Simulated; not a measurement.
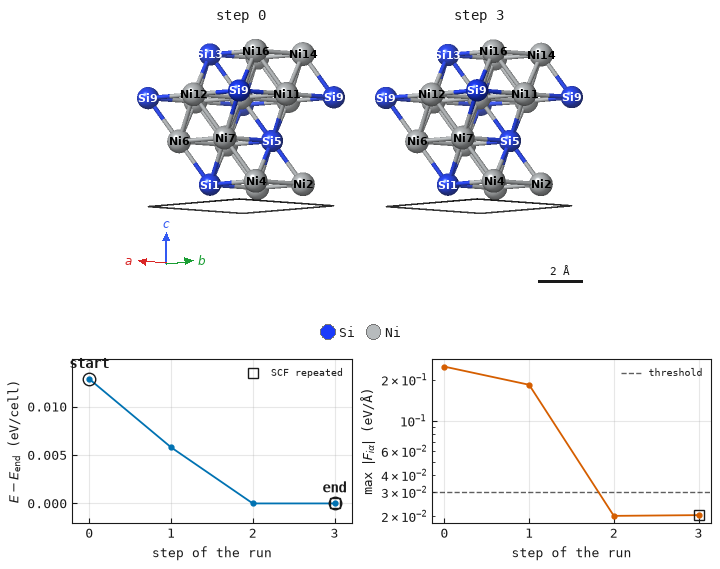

First and last geometry of a constrained relaxation of a slab of composition SiNi3 (cut from the Pm-3m phase), with the history of the run. A ball-and-stick model of the cell of the calculation, outlined in the plane, without the vacuum, seen from a free direction.

Case: clean slab, lower half held. The slab is the (1 1 1) face of SiNi3. 8 atoms are held fixed.

All numbers below come from DFT PBEsol, scalar-relativistic, plane waves, PAW. Settings: plane-wave cutoff 420 eV; k-point mesh 6 × 6 × 1; occupations gaussian; smearing width 0.1 eV; no spin polarisation; dipole correction; atoms relaxed in a fixed cell; force threshold 0.03 eV/Å; at most 70 steps.

Read the history and describe the run.

It converged. The energy falls by 12.9 meV per cell of the calculation in 2 accepted moves (3 points after the start). The largest force component left free by the constraints goes from 0.25 to 0.02 eV/Å. 1 step only repeated the SCF at the same geometry. The largest moves, 0.030 Å, are those of Ni atoms. Largest moves by element: Ni 0.030 Å, Si 0.024 Å. The lattice vectors keep their values. Some distances before and after: Ni–Si 2.447 → 2.410 Å, Ni–Ni 2.447 → 2.422 Å, Ni–Ni 2.447 → 2.472 Å, Ni–Si 2.447 → 2.455 Å. Cost: 37 s on 4 threads of Intel(R) Xeon(R) 6975P-C (Granite Rapids), with other jobs on the host, peak memory 1.7 GiB.

Limits of the set-up: an element that often carries a moment was run without spin polarisation.
